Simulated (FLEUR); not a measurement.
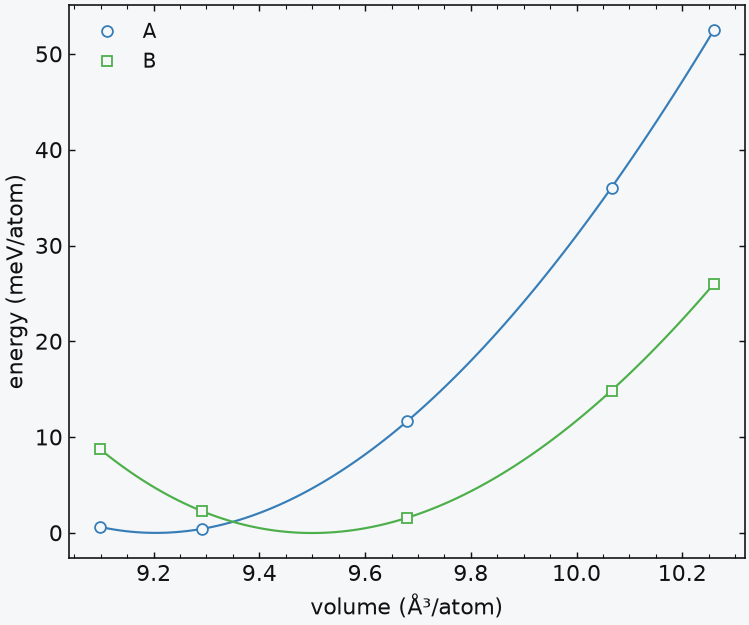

The figure compares two calculations of the energy against volume, each curve from its own zero. The first is for MgB₂, space group P6/mmm (No. 191).

The cell holds 3 atoms.

Method: all-electron LAPW DFT, no spin polarisation; energies at scaled volumes of the given cell, shape and fractions fixed, counted from the fit's minimum, third-order Birch-Murnaghan fit (FLEUR MaX-R8.1 (later development tree)). Level: WC.

k mesh 10×10×8; occupations Fermi–Dirac; smearing width 0.05 eV; potentials all electron; program settings basis FLAPW, kmax 4.77 1/bohr.

In the second, the level changes from WC to LDA.

### Which of A and B is the second calculation, and what did the change do?

A. The equilibrium volume falls from 9.50 to 9.20 Å³/atom (−3.2 %) and the bulk modulus rises from 155 to 164 GPa (+5.8 %).

For both, limits of the calculation: the atomic fractions, and in a volume scan the shape, are frozen while scaling, which makes layered, chain and framework solids too stiff.

V0 and the bulk modulus come from third-order Birch–Murnaghan fits.
